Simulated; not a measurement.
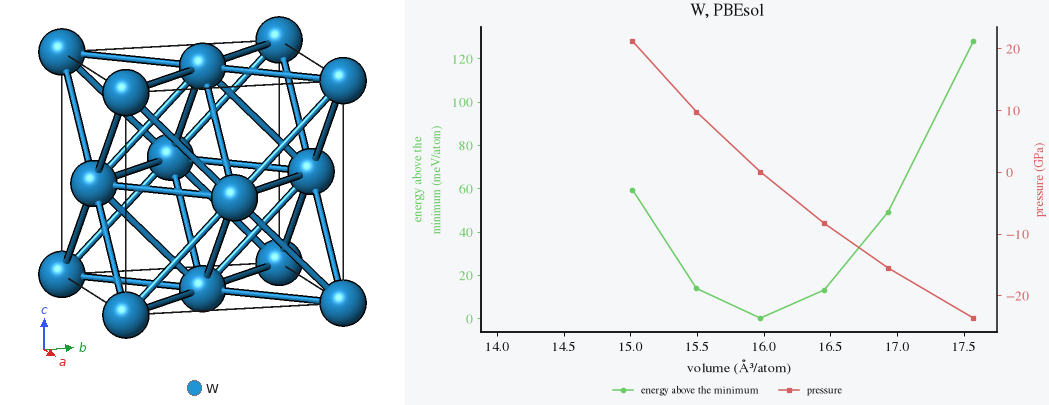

The figure shows the energy above the minimum and pressure against volume for W, space group Fm-3m (No. 225). The conventional cell is drawn beside the plot.

Cell as given: a = 2.827 Å, b = 2.827 Å, c = 2.827 Å, α = 60.00°, β = 60.00°, γ = 60.00°; 1 atom.

Method: third-order Birch-Murnaghan fit to density functional energies at scaled volumes of the given relaxed cell, shape and atoms relaxed at each volume (as far as symmetry leaves them free); energies count from the fitted minimum; plane waves with PAW datasets, Γ-centred k mesh. Level: PBEsol, no spin polarisation.

wave cutoff 420 eV; k mesh 18×18×18; occupations Gaussian; smearing width 0.1 eV.

The points at volume 14.059 Å³/atom and 14.538 Å³/atom are left out of the plot. What values does the calculation give there?

```csv
volume (Å³/atom),energy above the minimum (meV/atom),pressure (GPa)
14.059,266.9,49.35
14.538,142.2,34.32
```

Time and hardware: 8 of the runs behind this took 1.4 to 9.3 s of wall time each (median 1.6 s), on one thread of Intel Xeon Platinum 8259CL (Skylake/Cascade Lake) or Intel Xeon Platinum 8488C (Sapphire Rapids). The hosts were shared with other jobs. The program was a development build.
